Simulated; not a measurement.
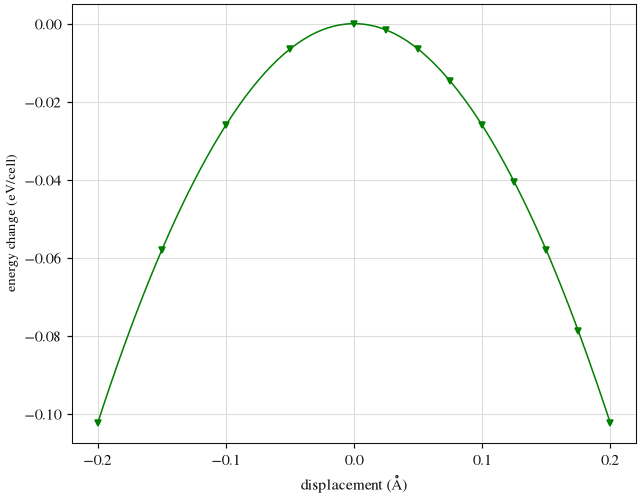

Plotted: energy change against displacement for HBr, space group Fmmm (No. 69).

Starting cell:
```
CELL_PARAMETERS angstrom
0.00000 2.82000 3.03150
2.77750 0.00000 3.03150
2.77750 2.82000 0.00000
ATOMIC_POSITIONS crystal
H 0.00000 0.00000 0.00000
Br 0.50000 0.50000 0.50000
```

Method: all atoms of one element of a crystal moved along a line, all else fixed, by plane-wave density functional theory with PAW datasets, free energies less that of the undisturbed cell, pressure positive in compression; scalar-relativistic. Level: r2SCAN, no spin polarisation.

wave cutoff 500 eV; k mesh 14×14×14; occupations Gaussian; smearing width 0.15 eV; k shift (0, 0, 0) (mesh steps); start as given; moved element Br; direction (1, 0, 0) (Cartesian unit vector).

The points at displacement −0.15, −0.05, 0.1 and 0.2 follow from computed ones by symmetry.

From this curve and the settings, what does the calculation give for the force along the direction (sum over moved atoms) and pressure at the same points?

The force along the direction (sum over moved atoms) rises from −1.01 eV/Å at displacement −0.200 Å to 1.01 eV/Å at 0.200 Å, and changes sign near 0.000 Å. The pressure goes from −8.066 GPa at displacement −0.200 Å to −8.066 GPa at 0.200 Å, not monotonically, with a high of −8.007 GPa at 0.000 Å.

```tsv
displacement (Å)	force along the direction (sum over moved atoms) (eV/Å)	pressure (GPa)
-0.200	-1.01	-8.066
-0.150	-0.76	-8.039
-0.100	-0.52	-8.020
-0.050	-0.26	-8.010
0.000	0.00	-8.007
0.025	0.13	-8.008
0.050	0.26	-8.010
0.075	0.39	-8.014
0.100	0.52	-8.020
0.125	0.64	-8.029
0.150	0.76	-8.039
0.175	0.89	-8.052
0.200	1.01	-8.066
```

Keep in mind: reference crystal is not relaxed.

Timing: 9 of the runs behind this (r2SCAN single point; inputs of 2 atoms) took 30 to 53 s of wall time each (median 37 s), on one thread of Arm Neoverse V1. Launch command: `dft run input.yaml --threads 1 --pin off --max-ram 2560MiB --backend cpu --events-out ev --progress --plain --runs-dir out`. The hosts were shared, so the times are rough. The program was a development build.
